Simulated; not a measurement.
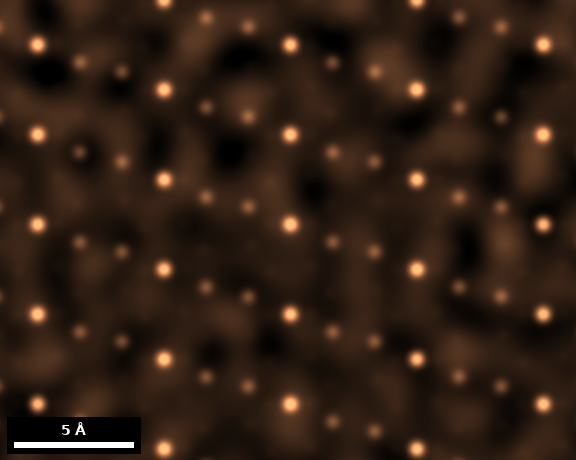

Dark-field STEM-like image of Rb₂HfF₆ (P-3m1, No. 164). Simulated incoherent Z contrast: every atom adds Z^1.7 spread by a probe of 0.50 Å full width; channelling and multiple scattering are left out. The speckle of an amorphous layer was added. Atomic positions: the geometry relaxed with the program, DFT, PAW plane waves, r2scan.

```cif
data_structure
_symmetry_space_group_name_H-M 'P-3m1'
_symmetry_Int_Tables_number 164
_cell_length_a 6.1069
_cell_length_b 6.1069
_cell_length_c 4.7688
_cell_angle_alpha 90.000
_cell_angle_beta 90.000
_cell_angle_gamma 120.000
_cell_volume 154.02
loop_
_atom_site_label
_atom_site_type_symbol
_atom_site_symmetry_multiplicity
_atom_site_Wyckoff_symbol
_atom_site_fract_x
_atom_site_fract_y
_atom_site_fract_z
_atom_site_occupancy
Hf1 Hf 1 a 0.00000 0.00000 0.00000 1
F1 F 6 i 0.15843 0.84157 0.23034 1
Rb1 Rb 2 d 0.33333 0.66667 0.69633 1
```

Along which zone axis is the crystal seen: [001], [212], [201] or [101]? (Directions equivalent by symmetry count as one.)

Answer. [101]. The projected cells are 6.11 × 6.11 Å, 120° for [001]; 3.05 × 3.54 Å, 90° for [212]; 2.22 × 5.40 Å, 102° for [201]; 3.76 × 5.61 Å, 110° for [101], and the image repeats as the [101] one does.

The run behind this (9 atoms in its input) took 1.9 min (wall time) on 2 threads of Intel Xeon Platinum 8259CL (Skylake/Cascade Lake), with a peak memory of 0.93 GiB. Command: `dft run input.yaml --threads 2 --pin off --max-ram 2560MiB --backend cpu --events-out ev --progress --plain --runs-dir out`. The host was shared, and the program was a development build.
